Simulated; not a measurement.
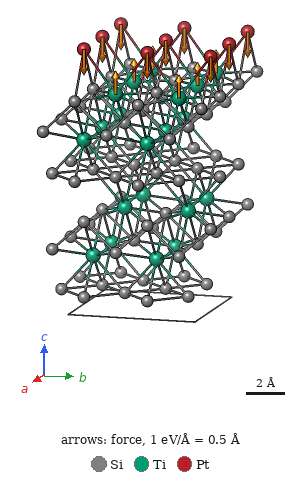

Starting geometry of a slab of composition Ti4Si8Pt (cut from the Cmcm phase) with the computed forces as orange arrows. A ball-and-stick model of the 2 × 2 repeat of the cell, outlined in the plane, without the vacuum, seen slightly off an axis.

Case: Pt put at a hollow Si-Si site. The slab is the (0 1 0) face of TiSi2 with Pt on it. 6 atoms are held fixed.

Method: DFT PBEsol, scalar-relativistic, plane waves, PAW. Settings: plane-wave cutoff 420 eV; k-point mesh 8 × 8 × 1; occupations gaussian; smearing width 0.1 eV; no spin polarisation; dipole correction; atoms relaxed in a fixed cell; force threshold 0.03 eV/Å; at most 70 steps.

### What follows when this structure is relaxed?

It isn't relaxed: the largest force vector, on the Pt atom, is 2.92 eV/Å. The final displacements follow the starting forces only in part (cosine between the two patterns 0.69). After 6 geometry steps the energy has fallen by 1.452 eV per cell of the calculation. The largest force component left free by the constraints goes from 2.9 to 0.0084 eV/Å. The atom that moves furthest is the Pt atom (0.68 Å along the normal (−c)). Largest moves by element: Pt 0.68 Å, Si 0.05 Å, Ti 0.05 Å. The cell doesn't change. Some distances before and after: Pt–Si 3.079 → 2.523 Å, Pt–Ti 2.971 → 2.494 Å, Si–Si 2.506 → 2.571 Å, Ti–Ti 3.140 → 3.101 Å. Among the angles between lasting bonds that change: Si–Pt–Si 69.7° → 88.4°, Ti–Pt–Ti 73.5° → 90.9°. The run took 6.4 min on 1 thread of Intel(R) Xeon(R) Platinum 8488C (Sapphire Rapids), with other jobs on the host, peak memory 0.84 GiB.

Limits of the set-up: the periodic images lie only 3.5 Å apart, so the values are limited by the cell's size.
